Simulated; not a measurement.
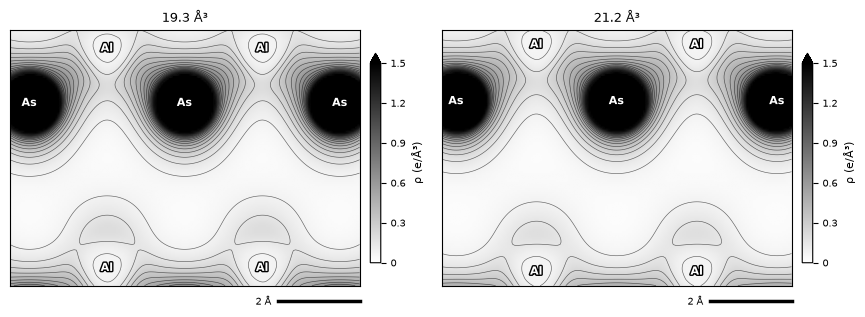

AlAs. The valence charge density (pseudo) of cells scaled evenly to different volumes (given per atom above each panel), on the (101̄) plane of each (indices in the axes of the cell below), at one length scale and on one colour scale.

Method: DFT, LDA, PAW with the program's default frozen-core files, scalar-relativistic; relaxation of cell and atoms.

In a PAW calculation such maps are meaningful between the atoms, not at the nuclei.

The largest cell:

```
CELL_PARAMETERS angstrom
0.00000 2.76999 2.76999
2.76999 0.00000 2.76999
2.76999 2.76999 0.00000
ATOMIC_POSITIONS crystal
Al 0.00000 0.00000 0.00000
As 0.75000 0.75000 0.75000
```

| volume (Å³/atom) | Al–As contact in the plane (Å) | ρ at its midpoint (e/Å³) | pressure (GPa) | gap on the mesh (eV) | 
| --- | --- | --- | --- | --- |
| 19.27 | 2.322 | 0.567 | 15.0 | 1.04 | 
| 20.62 | 2.375 | ? | ? | ? | 
| 21.25 | 2.399 | 0.510 | 4.0 | 1.24 | 

**Estimate the missing row, and compare with the calculation.**

Over the known rows ln ρ falls by 1.38 per Å of Al–As distance (the line through the two), which gives 0.527 e/Å³ at 2.375 Å; the calculation gives 0.528 e/Å³. For the pressure, a straight line in volume between the neighbouring rows gives 7.5 GPa; the calculation gives 7.0, lower because pressure rises ever faster on compression. For the gap on the mesh, a straight line in volume between the neighbouring rows gives 1.18 eV; the calculation gives 1.18.

Time and hardware: 3 timed runs behind this (LDA relaxation; inputs of 2 atoms) took 5.3 to 6.7 s of wall time each, on one thread of Intel Xeon Platinum 8488C (Sapphire Rapids). Launch command: `dft run input.yaml --threads 1 --pin off --max-ram 3072MiB --backend cpu --events-out ev --progress --plain --runs-dir out`. The hosts were shared with other jobs. The program was a development build.
